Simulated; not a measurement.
# CuW13S28 (cell with a defect): what the fields show

The calculation's input:

```
crystal:
  lattice:
    - [-7.9694379221, 2.7606942778, 0.0]
    - [1.5938875844, -8.2820828333, 0.0]
    - [0.0, 0.0, 14.8712780525]
  atoms:
    - { symbol: Cu, position: [0.5238095238, 0.619047619, 0.25], spin: 2.0 }
    - { symbol: W, position: [0.6666666667, 0.3333333333, 0.25] }
    - { symbol: W, position: [0.8095238095, 0.0476190476, 0.25] }
    - { symbol: W, position: [0.0952380952, 0.4761904762, 0.25] }
    - { symbol: W, position: [0.2380952381, 0.1904761905, 0.25] }
    - { symbol: W, position: [0.380952381, 0.9047619048, 0.25] }
    - { symbol: W, position: [0.9523809524, 0.7619047619, 0.25] }
    - { symbol: W, position: [0.3333333333, 0.6666666667, 0.75] }
    - { symbol: W, position: [0.4761904762, 0.380952381, 0.75] }
    - { symbol: W, position: [0.619047619, 0.0952380952, 0.75] }
    - { symbol: W, position: [0.9047619048, 0.5238095238, 0.75] }
    - { symbol: W, position: [0.0476190476, 0.2380952381, 0.75] }
    - { symbol: W, position: [0.1904761905, 0.9523809524, 0.75] }
    - { symbol: W, position: [0.7619047619, 0.8095238095, 0.75] }
    - { symbol: S, position: [0.5238095238, 0.619047619, 0.6443541037] }
    - { symbol: S, position: [0.6666666667, 0.3333333333, 0.6443541037] }
    - { symbol: S, position: [0.8095238095, 0.0476190476, 0.6443541037] }
    - { symbol: S, position: [0.0952380952, 0.4761904762, 0.6443541037] }
    - { symbol: S, position: [0.2380952381, 0.1904761905, 0.6443541037] }
    - { symbol: S, position: [0.380952381, 0.9047619048, 0.6443541037] }
    - { symbol: S, position: [0.9523809524, 0.7619047619, 0.6443541037] }
    - { symbol: S, position: [0.3333333333, 0.6666666667, 0.1443541037] }
    - { symbol: S, position: [0.4761904762, 0.380952381, 0.1443541037] }
    - { symbol: S, position: [0.619047619, 0.0952380952, 0.1443541037] }
    - { symbol: S, position: [0.9047619048, 0.5238095238, 0.1443541037] }
    - { symbol: S, position: [0.0476190476, 0.2380952381, 0.1443541037] }
    - { symbol: S, position: [0.1904761905, 0.9523809524, 0.1443541037] }
    - { symbol: S, position: [0.7619047619, 0.8095238095, 0.1443541037] }
    - { symbol: S, position: [0.5238095238, 0.619047619, 0.8556458963] }
    - { symbol: S, position: [0.6666666667, 0.3333333333, 0.8556458963] }
    - { symbol: S, position: [0.8095238095, 0.0476190476, 0.8556458963] }
    - { symbol: S, position: [0.0952380952, 0.4761904762, 0.8556458963] }
    - { symbol: S, position: [0.2380952381, 0.1904761905, 0.8556458963] }
    - { symbol: S, position: [0.380952381, 0.9047619048, 0.8556458963] }
    - { symbol: S, position: [0.9523809524, 0.7619047619, 0.8556458963] }
    - { symbol: S, position: [0.3333333333, 0.6666666667, 0.3556458963] }
    - { symbol: S, position: [0.4761904762, 0.380952381, 0.3556458963] }
    - { symbol: S, position: [0.619047619, 0.0952380952, 0.3556458963] }
    - { symbol: S, position: [0.9047619048, 0.5238095238, 0.3556458963] }
    - { symbol: S, position: [0.0476190476, 0.2380952381, 0.3556458963] }
    - { symbol: S, position: [0.1904761905, 0.9523809524, 0.3556458963] }
    - { symbol: S, position: [0.7619047619, 0.8095238095, 0.3556458963] }
  host:
    lattice:
      - [3.1877751688, 0.0, 0.0]
      - [-1.5938875844, 2.7606942778, 0.0]
      - [0.0, 0.0, 14.8712780525]
    atoms:
      - { symbol: W, position: [0.3333333333, 0.6666666667, 0.25] }
      - { symbol: W, position: [0.6666666667, 0.3333333333, 0.75] }
      - { symbol: S, position: [0.3333333333, 0.6666666667, 0.6443541037] }
      - { symbol: S, position: [0.6666666667, 0.3333333333, 0.1443541037] }
      - { symbol: S, position: [0.3333333333, 0.6666666667, 0.8556458963] }
      - { symbol: S, position: [0.6666666667, 0.3333333333, 0.3556458963] }
basis:
  ecutwfc: 420
  xc_grid: 2
kpoints:
  mp_grid: { grid: [2, 2, 2], shift: [0.0, 0.0, 0.0] }
hamiltonian:
  xc: pbe
scf:
  occupations: { method: gaussian, width: 0.01 }
output:
  forces: true
  stress: false
  eigenvalues: true
  populations: true
  charged_corrections:
    defect_position: [0.52380952, 0.61904762, 0.25]
    epsilon: [[11.6517, 0.0, 0.0], [0.0, 11.6517, 0.0], [0.0, 0.0, 3.2466]]
  write_density: true
  write_potential: true
  elf: true
  volumetric_format: npy
magnetization:
  spin_polarized: true
relax:
  adjacent_minimum: "off"
  f_tol: 0.025
  max_steps: 45
```

Run with:

```sh
dft run input.yaml --threads 4 --pin off --max-ram 6144MiB --backend cpu --events-out ev --progress --plain --runs-dir out
```

The fields are those of the relaxed geometry.

Spin-polarised.

These are results of DFT PBE, scalar-relativistic, plane waves, PAW, not measurements.

In a PAW calculation such maps are meaningful between the atoms, not at the nuclei.

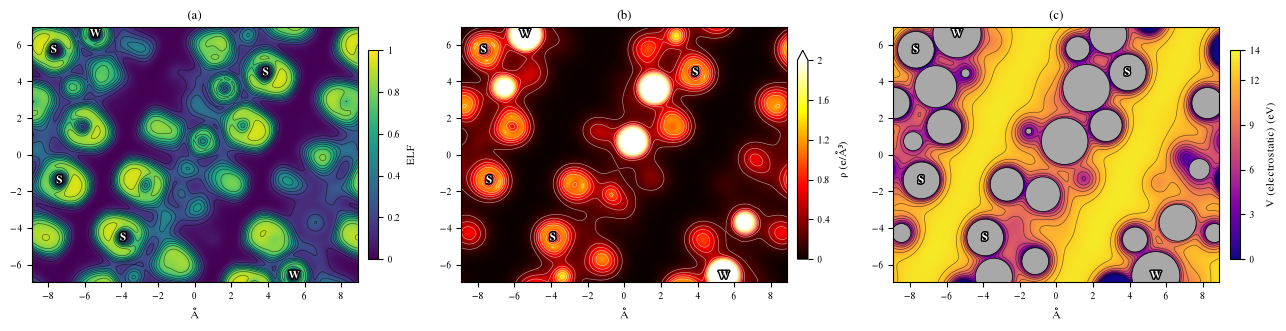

Figure 1. (a) ELF; (b) valence charge density (pseudo); (c) electrostatic potential (local pseudopotential plus Hartree) felt by an electron on the (111) plane of the calculation cell. Grey discs cover the atomic cores in the potential map.

What does the map show?

The plane passes through W and S nuclei.
Atoms just off the plane (Cu, 0.5 Å away, W, 0.3 Å away and S, 0.3 Å away) can leave unmarked features too.
W–S (2.41 Å): the density is about 0.63 e/Å³ at the midpoint; the ELF peaks at about 0.85 in the valence shell of S, 0.8 Å from its nucleus, and is about 0.50 at the midpoint.

Between the atoms the lowest density in this plane is 0.003 e/Å³.
The features right at W lie inside the PAW spheres, where the map follows smoothed inner orbitals and isn't to be read closely.
Outside the cores the potential energy rises away from the atoms and is highest about 2.5 Å from the nearest atoms; its zero is arbitrary.

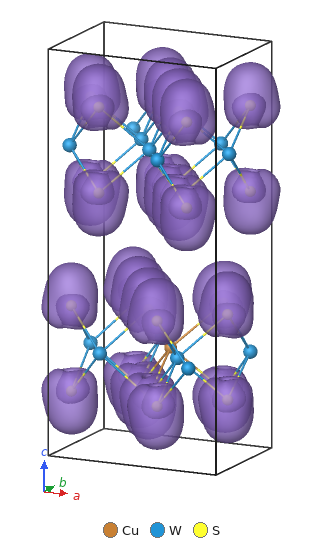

Figure 2. Isosurface of the ELF at 0.75 (purple), seen slightly off an axis. Only the valence region is drawn (cores and ρ < 0.01 e/Å³ removed). Sticks mark near contacts.

Where are the electrons localised?

The ELF exceeds this value in 28 regions wrapped around S (the valence shell of each), counted in one cell of 42 atoms. Regions shared between cells count once. Along the contacts the grid gives the following. W–S (2.39 Å): the ELF peaks at about 0.85 in the valence shell of S, 0.8 Å from its nucleus, and is about 0.50 at the midpoint. Cu–S (2.51 Å): the ELF peaks at about 0.85 in the valence shell of S, 0.8 Å from its nucleus, and is about 0.35 at the midpoint.

Does the calculation make it a metal, or give it a gap?

It has no gap at the Fermi level in this calculation.

Timing: the PBE relaxation behind this (42 atoms in its input) took 9.3 min of wall time on 4 threads of Arm Neoverse V1, with a peak memory of 4.2 GiB. The machine was shared, and the program was a development build.
